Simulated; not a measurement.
# GdGa17N18 (cell with a defect): what the fields show

Input

```
crystal:
  lattice:
    - [4.8275356946, 2.7871790329, 5.2431089265]
    - [-4.8275356947, 2.7871790328, 5.2431089265]
    - [1.0e-10, -5.5743580657, 5.2431089265]
  atoms:
    - { symbol: Gd, position: [0.3886005034, 0.3886005034, 0.7219338368], spin: 7.0 }
    - { symbol: Ga, position: [0.3886005034, 0.7219338368, 0.3886005034] }
    - { symbol: Ga, position: [0.7219338368, 0.0552671701, 0.7219338368] }
    - { symbol: Ga, position: [0.3886005034, 0.0552671701, 0.0552671701] }
    - { symbol: Ga, position: [0.7219338368, 0.3886005034, 0.3886005034] }
    - { symbol: Ga, position: [0.0552671701, 0.7219338368, 0.7219338368] }
    - { symbol: Ga, position: [0.7219338368, 0.7219338368, 0.0552671701] }
    - { symbol: Ga, position: [0.0552671701, 0.0552671701, 0.3886005034] }
    - { symbol: Ga, position: [0.0552671701, 0.3886005034, 0.0552671701] }
    - { symbol: Ga, position: [0.444156059, 0.7774893923, 0.7774893923] }
    - { symbol: Ga, position: [0.444156059, 0.1108227256, 0.444156059] }
    - { symbol: Ga, position: [0.7774893923, 0.444156059, 0.7774893923] }
    - { symbol: Ga, position: [0.444156059, 0.444156059, 0.1108227256] }
    - { symbol: Ga, position: [0.7774893923, 0.7774893923, 0.444156059] }
    - { symbol: Ga, position: [0.1108227256, 0.1108227256, 0.7774893923] }
    - { symbol: Ga, position: [0.7774893923, 0.1108227256, 0.1108227256] }
    - { symbol: Ga, position: [0.1108227256, 0.444156059, 0.444156059] }
    - { symbol: Ga, position: [0.1108227256, 0.7774893923, 0.1108227256] }
    - { symbol: "N", position: [0.5141772744, 0.5141772744, 0.8475106077] }
    - { symbol: "N", position: [0.5141772744, 0.8475106077, 0.5141772744] }
    - { symbol: "N", position: [0.8475106077, 0.180843941, 0.8475106077] }
    - { symbol: "N", position: [0.5141772744, 0.180843941, 0.180843941] }
    - { symbol: "N", position: [0.8475106077, 0.5141772744, 0.5141772744] }
    - { symbol: "N", position: [0.180843941, 0.8475106077, 0.8475106077] }
    - { symbol: "N", position: [0.8475106077, 0.8475106077, 0.180843941] }
    - { symbol: "N", position: [0.180843941, 0.180843941, 0.5141772744] }
    - { symbol: "N", position: [0.180843941, 0.5141772744, 0.180843941] }
    - { symbol: "N", position: [0.2363994966, 0.5697328299, 0.5697328299] }
    - { symbol: "N", position: [0.2363994966, 0.9030661632, 0.2363994966] }
    - { symbol: "N", position: [0.5697328299, 0.2363994966, 0.5697328299] }
    - { symbol: "N", position: [0.2363994966, 0.2363994966, 0.9030661632] }
    - { symbol: "N", position: [0.5697328299, 0.5697328299, 0.2363994966] }
    - { symbol: "N", position: [0.9030661632, 0.9030661632, 0.5697328299] }
    - { symbol: "N", position: [0.5697328299, 0.9030661632, 0.9030661632] }
    - { symbol: "N", position: [0.9030661632, 0.2363994966, 0.2363994966] }
    - { symbol: "N", position: [0.9030661632, 0.5697328299, 0.9030661632] }
  host:
    lattice:
      - [3.2183571298, 0.0, 0.0]
      - [-1.6091785649, 2.7871790328, 0.0]
      - [0.0, 0.0, 5.2431089265]
    atoms:
      - { symbol: Ga, position: [0.6666666667, 0.3333333333, 0.4991348436] }
      - { symbol: Ga, position: [0.3333333333, 0.6666666667, 0.9991348436] }
      - { symbol: "N", position: [0.6666666667, 0.3333333333, 0.8758651564] }
      - { symbol: "N", position: [0.3333333333, 0.6666666667, 0.3758651564] }
basis:
  ecutwfc: 420
  xc_grid: 2
kpoints:
  mp_grid: { grid: [2, 2, 2], shift: [0.5, 0.5, 0.5] }
hamiltonian:
  xc: pbe
scf:
  occupations: { method: gaussian, width: 0.02 }
  lower_state_search: "off"
output:
  forces: true
  stress: false
  eigenvalues: true
  populations: true
  hubbard: { sites: [{ species: Gd, l: f }] }
  charged_corrections: { defect_position: [0.3886005, 0.3886005, 0.72193384] }
  write_density: true
  write_potential: true
  elf: true
  volumetric_format: npy
magnetization:
  spin_polarized: true
relax:
  adjacent_minimum: "off"
  f_tol: 0.03
  max_steps: 40
```

Run with:

```sh
dft run input.yaml --threads 8 --pin off --max-ram 16384MiB --backend cpu --events-out ev --progress --plain --runs-dir out
```

The fields are those of the relaxed geometry.

Spin-polarised.

Computed with DFT PBE, scalar-relativistic, plane waves, PAW.

The density is the valence pseudo-density of a PAW calculation; it isn't the true density close to the nuclei.

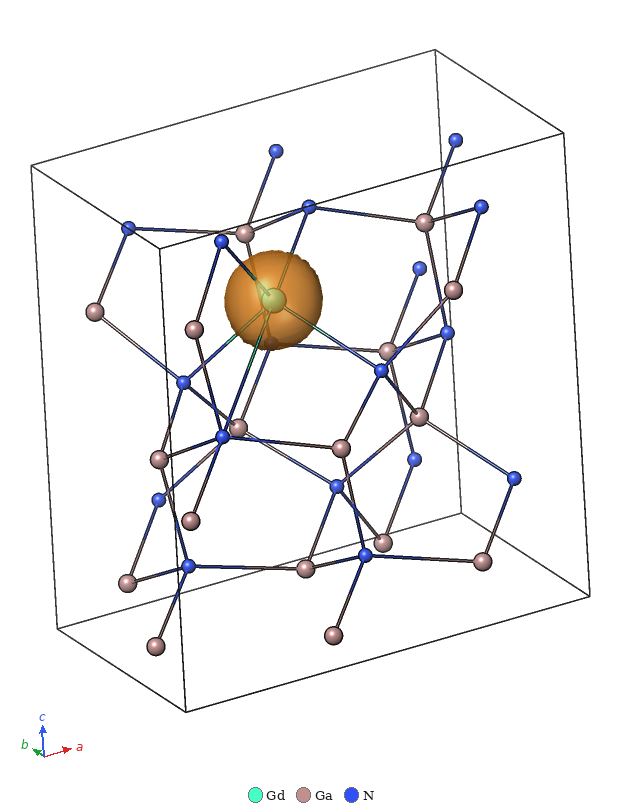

Figure 1. Isosurface of the spin density (up minus down) at +0.4 e/Å³ (orange), seen slightly off an axis. Sticks mark near contacts.

> Which atoms carry the moments, and with what signs?

The spin density sits on Gd: +6.7 μB in one cell of 36 atoms: a single local moment. The cell of the calculation (36 atoms) carries 7.0 μB of net spin moment.

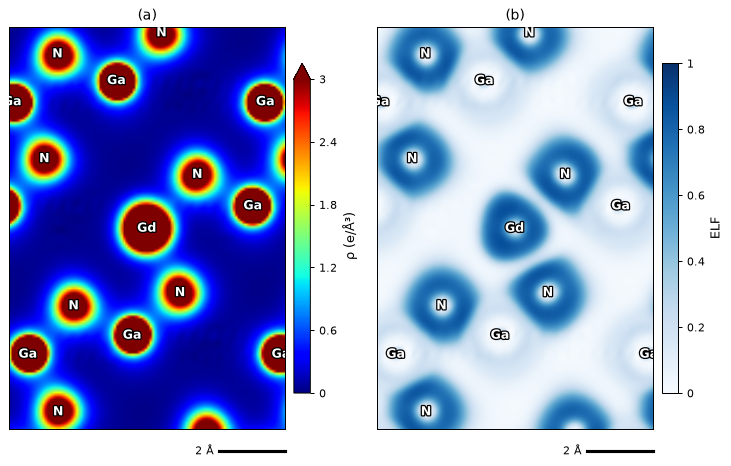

Figure 2. (a) valence electron density; (b) electron localisation function on the (101̄) plane of the calculation cell.

> What does the map show?

- The plane passes through Gd, Ga and N nuclei.
- Ga–N (1.94 Å): the density is about 0.75 e/Å³ at the midpoint; the ELF peaks at about 0.85 in the valence shell of N, 0.7 Å from its nucleus, and is about 0.45 at the midpoint.
- Gd–N (2.20 Å): the density is about 0.7 e/Å³ at the midpoint; the ELF peaks at about 0.85 in the valence shell of N, 0.6 Å from its nucleus, and drops to about 0.25 between the two atoms; no localised pair shows between them.
- Ga–N (1.98 Å): ρ is about 0.7 e/Å³ halfway; the ELF peaks at about 0.85 in the valence shell of N, 0.7 Å from its nucleus, and is about 0.50 at the midpoint.
- The density dies away to nearly zero in the voids.
- The features right at Gd lie inside the PAW spheres, where the map follows smoothed inner orbitals and isn't to be read closely.

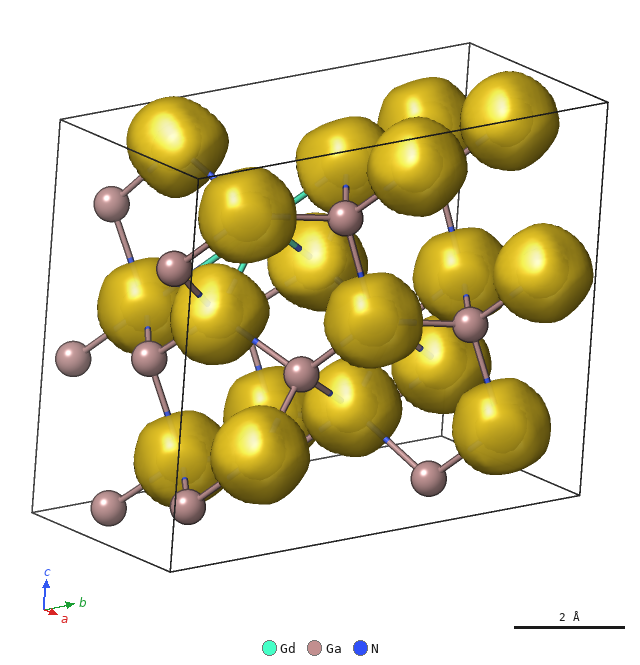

Figure 3. Isosurface of the ELF at 0.7 (yellow), seen slightly off an axis. Core shells and regions of very low density are left out. Sticks mark near contacts.

> Where are the electrons localised?

At this value the surface marks out 18 regions wrapped around N (the valence shell of each), counted in one cell of 36 atoms. Regions shared between cells count once. Profiles from the grid: Ga–N (1.92 Å): the ELF peaks at about 0.85 in the valence shell of N, 0.6 Å from its nucleus, and is about 0.45 at the midpoint.

> Does the calculation give a band gap?

It is gapped, with a Kohn–Sham gap of 2.9 eV on the k-point mesh (the band edges may lie off the mesh, which would make the gap smaller).

Run time: the PBE relaxation behind this (36 atoms in its input) took 69 s of wall time on 8 threads of Arm Neoverse V1, with a peak memory of 1.9 GiB. The machine was shared, and the program was a development build.
